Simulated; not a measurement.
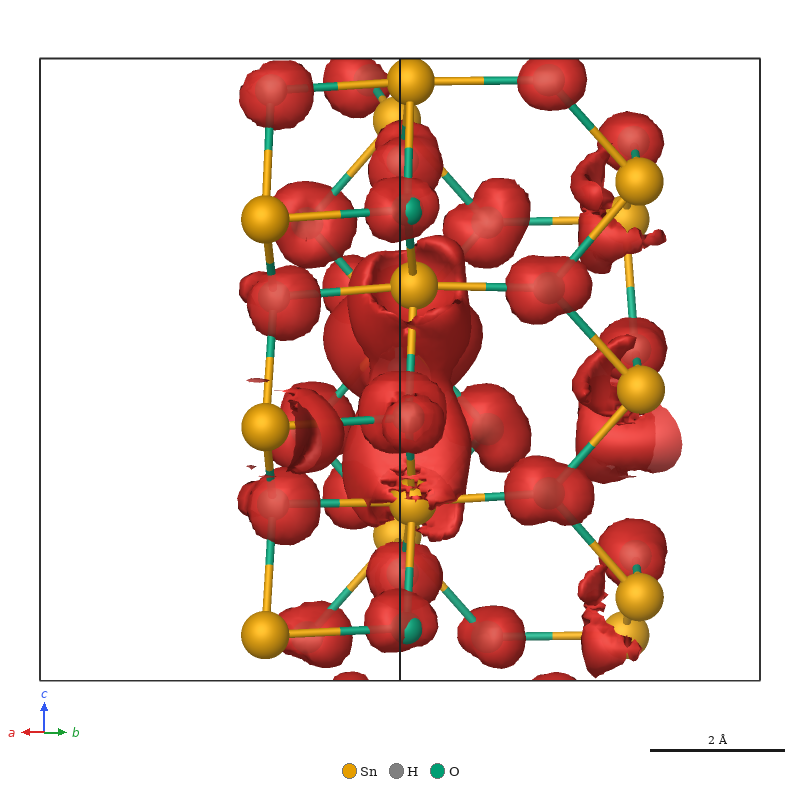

*H on an oxygen site in SnO2 (36-site supercell, relaxed). Density of the Kohn–Sham states between −0.62 and +0.14 eV from the Fermi level, scaled to one electron: red surface at 0.006 1/Å³, in the supercell (defect at the centre) seen along [110].*

Host space group I4/m; k mesh 2×2×1, Gaussian smearing of 0.05 eV; spin-polarised. The host cell comes from a database of computed structures, not from a measurement. Periodic copies of the defect are only 7.8 Å apart, so its states may overlap. The defect started at one place with small seeded moments; other sites and spin states weren't tried.

These are results of DFT PBE, scalar-relativistic, plane waves, PAW, not measurements.

Core electrons are frozen (PAW), so the fields are smoothed inside the atomic spheres.

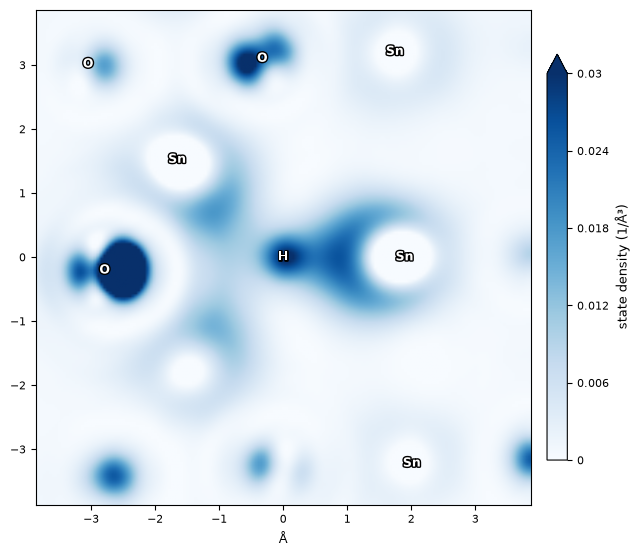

Second picture: a map on a plane through the defect site (centre) and two of its neighbours; periodic copies of the defect may show near the edges.

Describe this state.

The summed density of these states is spread over much of the cell: about 20 % lies on the four atoms within 2.5 Å of the site, out of 36.
- Shares are sums over atomic cells sized by the Bader volumes.
- Projected on a minimal set of atomic orbitals, a measure other than the cells, its character is Sn 5s (45 %), O 2p (30 %) and O 2s (15 %).
- The window holds 2 spin-orbitals, partly filled.
- The perfect supercell's gap on this k mesh is 1.8 eV (semilocal functionals narrow gaps, and a coarse mesh can miss the band edges).
- The defect cell has no gap at its Fermi level, and these states belong to a host band.

Run times: 2.2 min (state densities), 16 s (perfect supercell) and 3.2 min (neutral defect), on 4 threads of Arm Neoverse N1, on a shared host.
